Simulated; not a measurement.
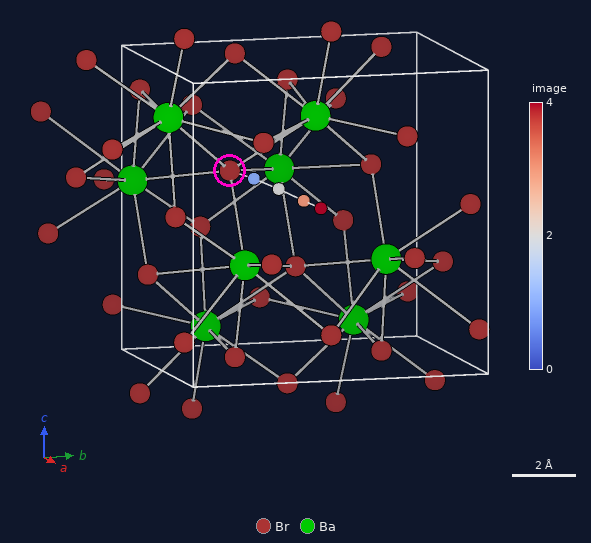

NEB run on a defect cell of composition Ba8Br15 with a Br vacancy (23 atoms in the cell). Images are numbered from 0 (start) to 4 (end). The start is drawn whole; smaller spheres mark the moving atoms (Br) in the later images, joined by lines and coloured by the number of the image. A ball-and-stick model of the simulation cell (origin moved), seen slightly off an axis. The moving atom is ringed, with any periodic copies. Bonds to atoms that aren't drawn are left out.

All numbers below come from DFT, PAW plane waves, PBE. Run with plane-wave cutoff 420 eV; k-point mesh 2 × 2 × 2; Gaussian smearing 0.1 eV; 3 movable images; climbing image; force threshold 0.1 eV/Å; iteration limit 40.

Describe the path and its energy.

It is a vacancy jump: a nearby atom moves into the empty site and leaves its own site empty. A Br atom travels furthest, 3.55 Å from end to end, along [3 2 −1], on a path that bends up to 0.26 Å away from the straight line. At the highest image its nearest neighbour (Ba) is 3.10 Å away, against 3.30 Å at the start, and the surrounding atoms stand up to 0.35 Å off the mean of their end positions. The energy climbs by 0.67 eV to image 2 and then falls by 0.45 eV, so the end point sits at +0.22 eV. The band converged in 6 iterations. The largest component of the band force went from 2.4 to 0.079 eV/Å. The climbing image converged on the top of the path. Its curvatures weren't checked. The force threshold of 0.1 eV/Å is loose, so the barrier is approximate.

Limits of the set-up: the cell has an odd number of electrons but was run without spin polarisation; the k-point mesh may be coarse for a cell with partly filled bands; the periodic images lie only 8.2 Å apart, so the values are limited by the cell's size.

The run took 6.2 min on 4 threads of Arm Neoverse V2, on a shared host, peak memory 3.8 GiB.
